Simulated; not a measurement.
This input was run:

```
crystal:
  lattice:
    - [3.2112931011, 0.0, 0.0]
    - [-1.6056465505, 4.2197285864, 0.0]
    - [0.0, 0.0, 25.8978695058]
  atoms:
    - { symbol: Si, position: [0.4311338902, 0.8622677803, 0.2895991116] }
    - { symbol: W, position: [0.144787432, 0.2895748639, 0.3279937592] }
    - { symbol: Si, position: [0.8584409738, 0.7168819476, 0.3663884069] }
    - { symbol: Si, position: [0.5759213221, 0.1518426443, 0.4042699387] }
    - { symbol: W, position: [0.2895748639, 0.5791497279, 0.4426645864] }
    - { symbol: Si, position: [0.0032284058, 0.0064568115, 0.4810592341] }
    - { symbol: Si, position: [0.7207087541, 0.4414175082, 0.5189407659] }
    - { symbol: W, position: [0.4343622959, 0.8687245918, 0.5573354136] }
    - { symbol: Si, position: [0.1480158377, 0.2960316755, 0.5957300613] }
    - { symbol: Si, position: [0.8654961861, 0.7309923722, 0.6336115931] }
    - { symbol: W, position: [0.5791497279, 0.1582994558, 0.6720062408] }
    - { symbol: Si, position: [0.2928032697, 0.5856065394, 0.7104008884] }
basis:
  ecutwfc: 500
kpoints:
  mp_grid: { grid: [18, 12, 1] }
hamiltonian:
  xc: r2scan
scf:
  occupations: { method: gaussian, width: 0.1 }
output:
  forces: true
  stress: true
  eigenvalues: true
efield:
  axis: 3
  dipole_correction: true
  ramp_width: 0.04
```

Run as:
```bash
dft run input.yaml --threads 2 --pin off --max-ram 5120MiB --backend cpu --events-out ev --progress --plain --runs-dir out
```

What does the potential across the slab give for the work function?

The work function is 5.15 eV, the same on both faces. The two vacuum levels agree, so the slab has no net dipole along its normal. The outermost atoms are 10.9 Å apart, which leaves 15.0 Å of vacuum in a cell 25.9 Å high.

The atoms aren't at rest in this cell (largest force 1.1 eV/Å), so the relaxed material can differ. Spin-orbit coupling is left out, which matters for W.

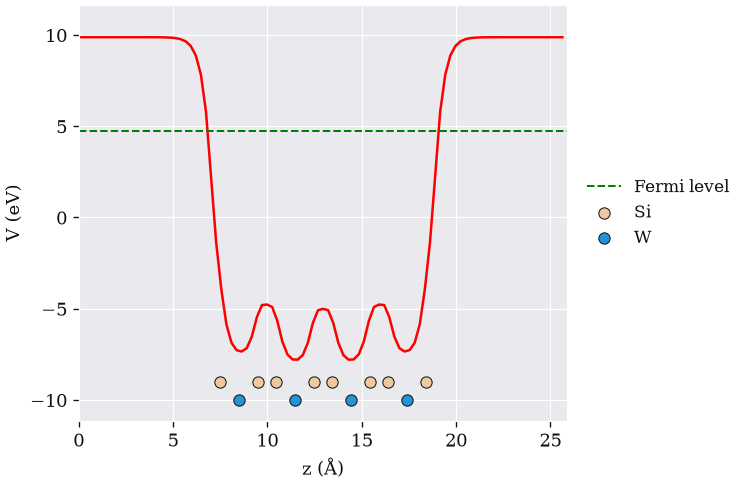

Plane-averaged electrostatic potential energy of an electron across the slab; circles at the bottom mark the heights of the atoms.

The r2SCAN single point behind this (12 atoms in its input) took 1.7 min of wall time on 2 threads of Intel Xeon 6975P-C (Granite Rapids), with a peak memory of 2.4 GiB. The host was shared, and the program was a development build.
